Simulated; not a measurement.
```cif
data_structure
_symmetry_space_group_name_H-M 'P 1'
_symmetry_Int_Tables_number 1
_cell_length_a 4.4469
_cell_length_b 4.4469
_cell_length_c 32.1603
_cell_angle_alpha 90.000
_cell_angle_beta 90.000
_cell_angle_gamma 120.000
_cell_volume 550.76
loop_
_atom_site_label
_atom_site_type_symbol
_atom_site_fract_x
_atom_site_fract_y
_atom_site_fract_z
_atom_site_occupancy
Bi1 Bi 0.33333 0.66667 0.06389 1
Bi2 Bi 0.00000 0.00000 0.39723 1
Bi3 Bi 0.66667 0.33333 0.73056 1
Bi4 Bi 0.33333 0.66667 0.26944 1
Bi5 Bi 0.00000 0.00000 0.60277 1
Bi6 Bi 0.66667 0.33333 0.93611 1
Te1 Te 0.00000 0.00000 0.00000 1
Te2 Te 0.66667 0.33333 0.33333 1
Te3 Te 0.33333 0.66667 0.66667 1
Te4 Te 0.00000 0.00000 0.21601 1
Te5 Te 0.66667 0.33333 0.54934 1
Te6 Te 0.33333 0.66667 0.88267 1
Te7 Te 0.66667 0.33333 0.11733 1
Te8 Te 0.33333 0.66667 0.45066 1
Te9 Te 0.00000 0.00000 0.78399 1
```

Space group R-3m; a structure taken from a database or generated by program, which may or may not match a known phase.

Method: DFT PBE, scalar-relativistic, plane waves, PAW.

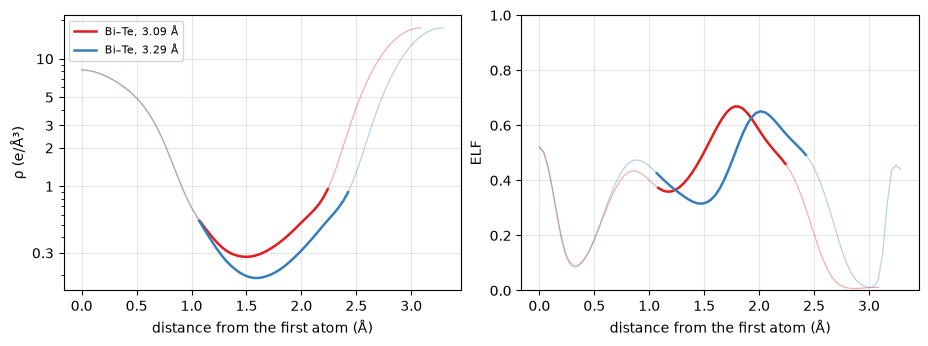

Bi₂Te₃. Valence electron density and electron localisation function along straight lines between neighbouring atoms. Thin, pale parts lie inside the atomic spheres.

The density is the valence pseudo-density of a PAW calculation; it isn't the true density close to the nuclei.

**What can be read from the curves?**

Bi–Te (3.09 Å): ρ at the midpoint is about 0.28 e/Å³; the ELF peaks at about 0.65 in the valence shell of Te, 1.3 Å from its nucleus, and drops to about 0.35 between the two atoms.
Bi–Te (3.29 Å): ρ at the midpoint is about 0.19 e/Å³; the ELF peaks at about 0.65 in the valence shell of Te, 1.3 Å from its nucleus, and drops to about 0.30 between the two atoms.

Cost: a run of the PBE cell relaxation behind this (5 atoms in its input) took 12 min of wall time on one thread of Arm Neoverse V2, with a peak memory of 1.2 GiB. The command was `dft run input.yaml --threads 1 --pin off --max-ram 2560MiB --backend cpu --events-out ev --progress --plain --runs-dir out`. The host was shared, so the time is rough. The program was a development build.
